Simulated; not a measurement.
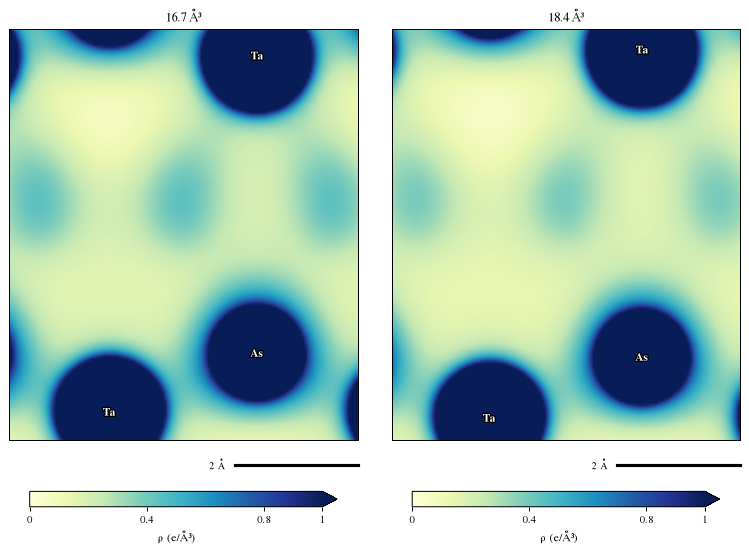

TaAs. The valence electron density of cells scaled evenly to different volumes (given per atom above each panel), on the (001) plane of each (indices in the axes of the cell below), at one length scale and on one colour scale.

A structure from a database of computed crystals, not necessarily the ambient phase.

These are results of an electronic-structure code, Kohn-Sham DFT of a periodic cell, PBE, built-in PAW, not measurements.

The largest cell:

```xyz
4
Lattice="-3.5112 3.5112 0.0000 1.7556 -1.7556 5.9830 0.0000 3.5112 0.0000" Properties=species:S:1:pos:R:3 pbc="T T T"
Ta    0.0000    0.0000    5.9826
Ta   -1.7556    3.5112    2.9911
As    0.0000    0.0000    0.9888
As    0.0000    1.7556    3.9803
```

| volume (Å³/atom) | Ta–As contact in the plane (Å) | ρ at its midpoint (e/Å³) | pressure (GPa) | 
| --- | --- | --- | --- |
| 16.70 | 2.586 | 0.440 | 10.5 | 
| 17.40 | 2.621 | ? | ? | 
| 18.44 | 2.673 | 0.385 | −7.4 | 

What values belong in the row with question marks?

Answer. Over the known rows ln ρ falls by 1.53 per Å of Ta–As distance (the line through the two), which gives 0.417 e/Å³ at 2.621 Å; the calculation gives 0.416 e/Å³. For the pressure, a straight line in volume between the neighbouring rows gives 3.3 GPa; the calculation gives 2.1, lower because pressure rises ever faster on compression.

Time and hardware: 3 timed runs behind this (PBE single point; inputs of 4 atoms) took 22 to 24 s of wall time each, on 2 threads of Arm Neoverse V1. Launch command: `dft run input.yaml --threads 2 --pin off --max-ram 5632MiB --backend cpu --events-out ev --progress --plain --runs-dir out`. The hosts were shared with other jobs. The program was a development build.
